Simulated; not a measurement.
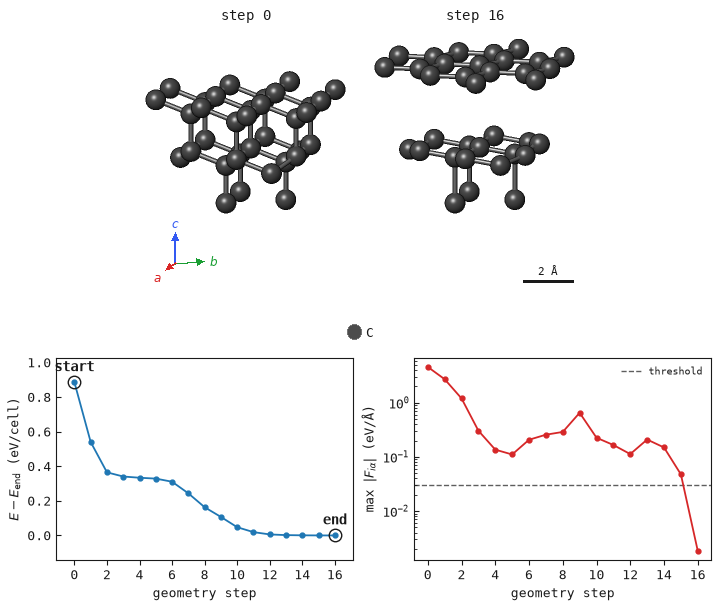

First and last geometry of a constrained relaxation of a slab of composition C (cut from the Fd-3m phase), with the history of the run. Style: ball-and-stick. Shown: the atoms within 4.2 Å of the atom that moves most (axes of the 3 × 3 repeat of the cell, outlined in the plane, without the vacuum), slightly off an axis.

Case: clean slab, lower half held. The slab is the (1 1 1) face of C. 4 atoms are held fixed.

Level of theory: DFT PBEsol, scalar-relativistic, plane waves, PAW. Set-up: plane-wave cutoff 420 eV; k-point mesh 12 × 12 × 1; occupations gaussian; smearing width 0.05 eV; no spin polarisation; dipole correction; atoms relaxed in a fixed cell; force threshold 0.03 eV/Å; at most 70 steps.

> Read the history and describe the run.

It converged. After 16 geometry steps the energy has fallen by 0.886 eV per cell of the calculation. The largest force component left free by the constraints goes from 4.6 to 0.0019 eV/Å. The atom that moves furthest is a C atom (1.84 Å along the normal (+c)). The lattice vectors keep their values. Near-neighbour distances that change, for instance: C–C 1.539 → 3.351 Å, C–C 1.539 → 1.873 Å, C–C 1.539 → 1.451 Å. Near contacts open, among them: C–C (1.54 → 3.35 Å). Among the angles between lasting bonds that change: C–C–C 109.5° → 98.1°, C–C–C 109.5° → 120.0°, C–C–C 109.5° → 118.0°. The run took 53 s on 2 threads of Arm Neoverse V2 (shared host), peak memory 0.35 GiB.

| step | E − E(0), meV/atom | largest force component, eV/Å |
| --- | --- | --- |
| 0 | 0.00 | 4.5925 |
| 1 | -43.20 | 2.7234 |
| 2 | -65.12 | 1.2049 |
| 3 | -68.14 | 0.3048 |
| 4 | -69.02 | 0.1363 |
| 5 | -69.64 | 0.1110 |
| 6 | -71.91 | 0.2078 |
| 7 | -80.30 | 0.2574 |
| 8 | -90.33 | 0.2897 |
| 9 | -97.36 | 0.6537 |
| 10 | -104.78 | 0.2264 |
| 11 | -108.33 | 0.1662 |
| 12 | -110.00 | 0.1130 |
| 13 | -110.49 | 0.2096 |
| 14 | -110.64 | 0.1497 |
| 15 | -110.72 | 0.0477 |
| 16 | -110.74 | 0.0019 |
